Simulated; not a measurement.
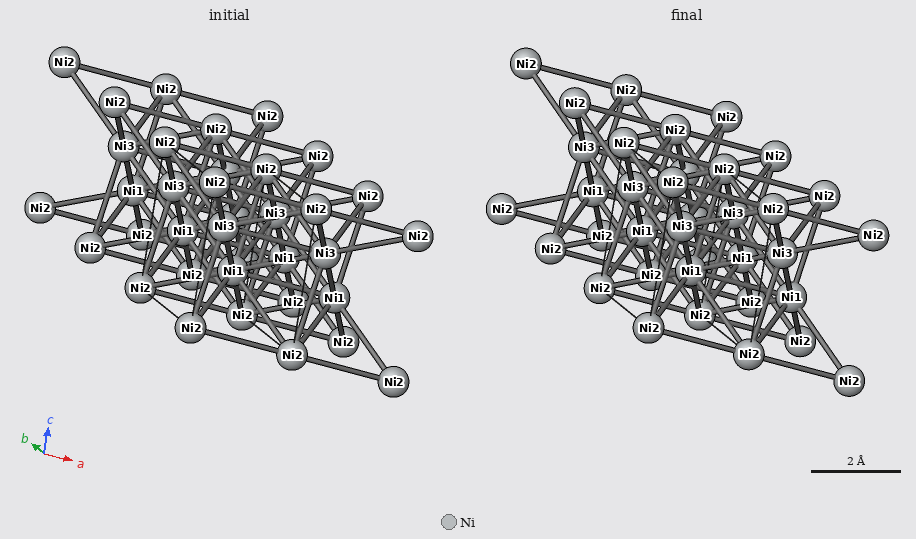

The structure of crystalline Ni (set up in R-3m) before (left) and after (right) a relaxation, at one scale.

Style: ball-and-stick. Shown: the reduced cell, repeated 2 × 3 × 1 with one cell outlined, slightly off an axis. Lengths and directions refer to the drawn axes.

Case: film's bulk on the substrate's plane, third vector and atoms relaxed.

Computed with DFT PBE, scalar-relativistic, plane waves, PAW. (plane-wave cutoff 420 eV; k-point mesh 9 × 9 × 16; occupations gaussian; smearing width 0.1 eV; collinear spin; cell relaxed at fixed a, b, gamma; force threshold 0.01 eV/Å; at most 50 steps)

What changed between the two?

The energy falls by 7.1 meV per cell of the calculation in 3 accepted moves (4 points after the start). All forces vanish by symmetry, so only the cell relaxes. Pressure: 4.35 GPa at the start and 7.15 GPa at the end. The SCF was repeated once at an unchanged geometry on a basis and grid sized afresh for the cell, which shifted the energy by 0.2 meV per cell of the calculation at most. The atoms keep their places relative to the cell (all moves are under 0.005 Å). Cell: a 2.515 → 2.491 Å (−1.0 %), b 3.500 → 3.483 Å (−0.5 %), c unchanged at 4.214 Å, α 113.7° → 113.8°, β 106.2° → 106.4°, γ 92.6° → 91.9°. Volume −1.4 %. Some distances before and after: Ni1–Ni1 2.515 → 2.491 Å. The space group, which depends on the tolerance, stays R-3m (No. 166). Cost: 2.2 min on 4 threads of Arm Neoverse N1, with other jobs on the host, peak memory 0.85 GiB.
